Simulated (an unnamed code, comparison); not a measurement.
System: FeB₄ (orthorhombic Pnnm), space group Pnnm (No. 58).

How it was computed, with the unnamed code: density functional and related methods for the ideal system with static nuclei, beside a published experiment.

- method: r2SCAN
- wave cutoff: 500 eV
- k mesh: 8x8x12

The measurement: single crystal X-ray diffraction; bulk crystal.

Describe the result: the comparison of calculated and measured values of the lattice constant. The cases: a; b; c.

The mean deviation, computed less measured, is −0.039 Å and the mean absolute deviation 0.040 Å. The largest miss is that of a: 4.508 computed against 4.579 Å measured. The values, computed (measured): a 4.508 (4.579); b 5.250 (5.298); c 3.001 (2.999).

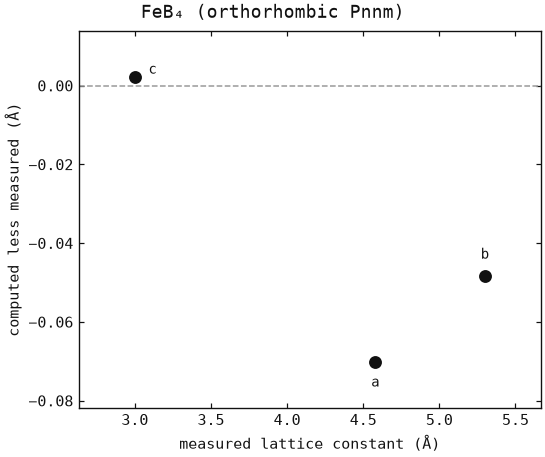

The deviations are plotted against the measured values.

Notes kept with the whole set of runs made for this paper; some concern runs or levels that aren't shown here:
- Warning in the output of PBE, cutoff lowered to 240 eV probe on 4×4×6, PBE, cutoff lowered to 240 eV relax on 8×8×12, PBE, cutoff lowered to 240 eV tightm on 8×8×12, PBE, cutoff lowered to 240 eV elastic on 8×8×12: Warning: basis.ecutwfc = 240 eV is below the records' recommended 420 eV, and the density's cutoff is lower with it unless basis.ecutrho_ratio is high enough to keep the records' density cutoff: compare with a run at a higher cutoff
- The PBE, cutoff lowered to 240 eV energy-volume fit is poor and is not used.
- The crystal is metallic or has a gap under 0.25 eV in these runs, so it is treated with smearing and without the long-range dipole term; phonons and elastic constants depend on mesh and smearing, which were not converged separately.
- The levels marked 'coarse k mesh' or 'cutoff lowered' are unconverged on purpose, to show what the saving costs.
- The runs used are flagged as follows: the cutoff lies below the one recommended for the datasets (PBE, cutoff lowered to 240 eV probe on 4×4×6, PBE, cutoff lowered to 240 eV relax on 8×8×12, PBE, cutoff lowered to 240 eV tightm on 8×8×12, PBE, cutoff lowered to 240 eV elastic on 8×8×12).
- The levels differ in their occupations: smearing of 0.15 eV for PBE, coarse k mesh, PBE, cutoff lowered to 240 eV; smearing of 0.1 eV for LDA, PBE, PBE+D3(BJ), PBEsol, r2SCAN.

Run times: 15 of the runs behind this (unnamed code; inputs of 10 atoms) took 1.4 s to 13 min of wall time each (median 47 s), on 1 to 4 threads of various Intel Xeon processors. Of these: r2SCAN single point, 2.2 s on 4 threads; PBE single point (3 runs), 1.4 to 5.8 s each on 1 to 4 threads; LDA cell relaxation, 45 s on 4 threads; PBEsol cell relaxation, 49 s on 4 threads; PBE cell relaxation (5 runs), 36 s to 9.4 min each on 1 to 4 threads; PBE elastic-constant run (2 runs), 5.8 to 13 min each on one thread. The times give a sense of scale, and aren't a controlled comparison. The hosts were shared, so the times are rough. The unnamed code was a development build.
